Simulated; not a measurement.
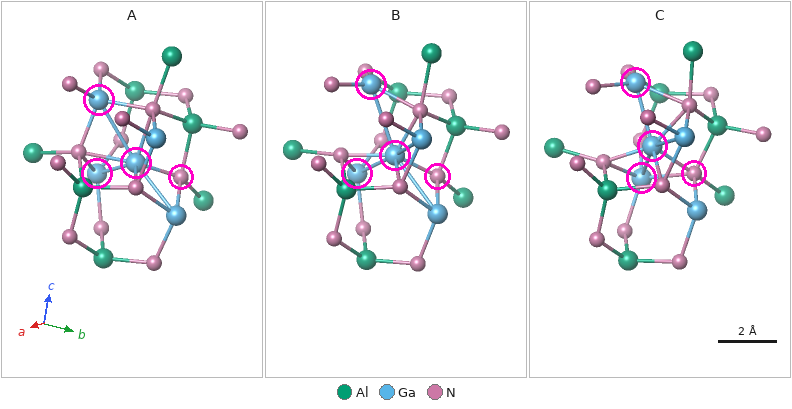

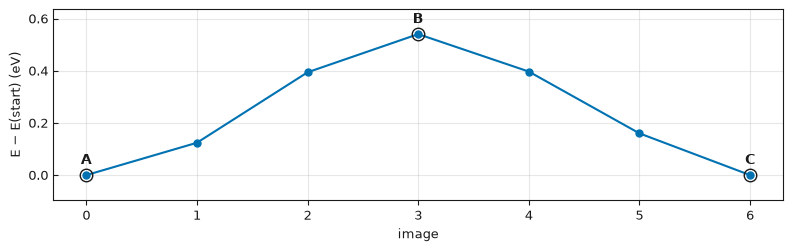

A nudged-elastic-band calculation for a defect cell of composition Al$_{4}$Ga$_{5}$N$_{8}$ (17 atoms in the cell). Images are numbered from 0 (start) to 6 (end). Frames A to C are images 0, 3, 6. A ball-and-stick model of the atoms within 4.0 Å of the middle of the path, seen slightly off an axis. The atoms that move most are ringed. Bonds to atoms that aren't drawn are left out.

Method: DFT PBE, scalar-relativistic, plane waves, PAW. Run with plane-wave cutoff 420 eV; k-point mesh 3 × 3 × 3; Gaussian smearing 0.02 eV; 5 movable images; climbing image.

**What happens along the path, and what is the barrier?**

The two ends have the same energy, and the highest point, image 3, lies 0.54 eV above the start. A Ga atom travels furthest, 0.81 Å from end to end, along [2 −1 2], on a straight line. It doesn't move alone: Ga (0.70 Å), Ga (0.61 Å), N (0.43 Å), N (0.55 Å) move with it. The band converged in 19 iterations. The largest component of the band force went from 1.2 to 0.039 eV/Å. The climbing image converged on the top of the path. Its curvatures weren't checked.

Limits of the set-up: the cell has an odd number of electrons but was run without spin polarisation; the periodic images lie only 6.3 Å apart, so the values are limited by the cell's size.

The run took 6 min on 4 threads of AMD EPYC 9R14 (Zen 4), with other jobs on the host, peak memory 1.5 GiB.
